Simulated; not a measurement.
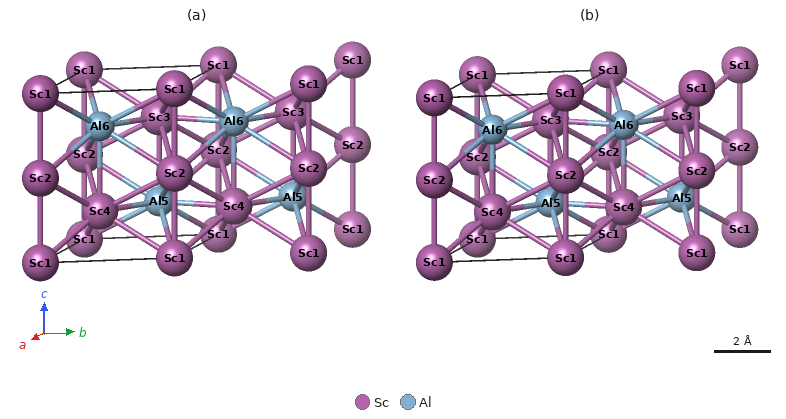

The structure of solid Sc2Al (set up in P6_3/mmc) before (left) and after (right) a relaxation, at one scale.

Style: ball-and-stick. Shown: the cell of the calculation, repeated 1 × 2 × 1 with one cell outlined, slightly off an axis.

Case: dispersion relaxed: D3(BJ).

Method: DFT PBEsol+D3(BJ), scalar-relativistic, plane waves, PAW.

The input:
```yaml
crystal:
  lattice:
    - [4.8926114005, 0.0, 0.0]
    - [-2.4463057002, 4.2371257637, 0.0]
    - [0.0, 0.0, 6.16142057]
  atoms:
    - { symbol: Sc, position: [0.0, 0.0, 0.0] }
    - { symbol: Sc, position: [0.0, 0.0, 0.5] }
    - { symbol: Sc, position: [0.3333333333, 0.6666666667, 0.75] }
    - { symbol: Sc, position: [0.6666666667, 0.3333333333, 0.25] }
    - { symbol: Al, position: [0.3333333333, 0.6666666667, 0.25] }
    - { symbol: Al, position: [0.6666666667, 0.3333333333, 0.75] }
basis:
  ecutwfc: 420
kpoints:
  mp_grid: { grid: [12, 12, 6] }
hamiltonian:
  xc: pbesol
  dispersion: d3bj
scf:
  occupations: { method: gaussian, width: 0.1 }
output:
  forces: true
  stress: true
  eigenvalues: true
relax:
  adjacent_minimum: "off"
  f_tol: 0.01
  max_steps: 60
  cell: { stress_tol: 0.05 }
```

Command:
```bash
dft run input.yaml --threads 1 --pin off --max-ram 2560MiB --backend cpu --events-out ev --progress --plain --runs-dir out
```

What changed between the two?

Answer. No atom moves by more than 0.005 Å relative to the cell. Cell: a = b 4.893 → 4.788 Å (−2.1 %), c 6.161 → 5.987 Å (−2.8 %). Volume −6.9 %. Among the contacts that change: Sc1–Sc2 3.081 → 2.994 Å, Sc3–Al5 3.081 → 2.994 Å, Sc1–Sc3 3.217 → 3.143 Å, Sc1–Al5 3.217 → 3.143 Å. The space group stays P6_3/mmc (No. 194). After 3 accepted moves (4 points after the start) the energy has fallen by 24.7 meV per atom. All forces vanish by symmetry, so only the cell relaxes. The pressure goes from −5.03 to −0.03 GPa. The SCF was repeated once at an unchanged geometry on a basis and grid sized afresh for the cell, which shifted the energy by 0.2 meV per atom at most.

Cost: the PBEsol+D3(BJ) cell relaxation behind this (6 atoms in its input) took 80 s (wall time) on one thread of Intel Xeon Platinum 8259CL (Skylake/Cascade Lake), with a peak memory of 0.62 GiB. The host was shared with other jobs. The program was a development build.
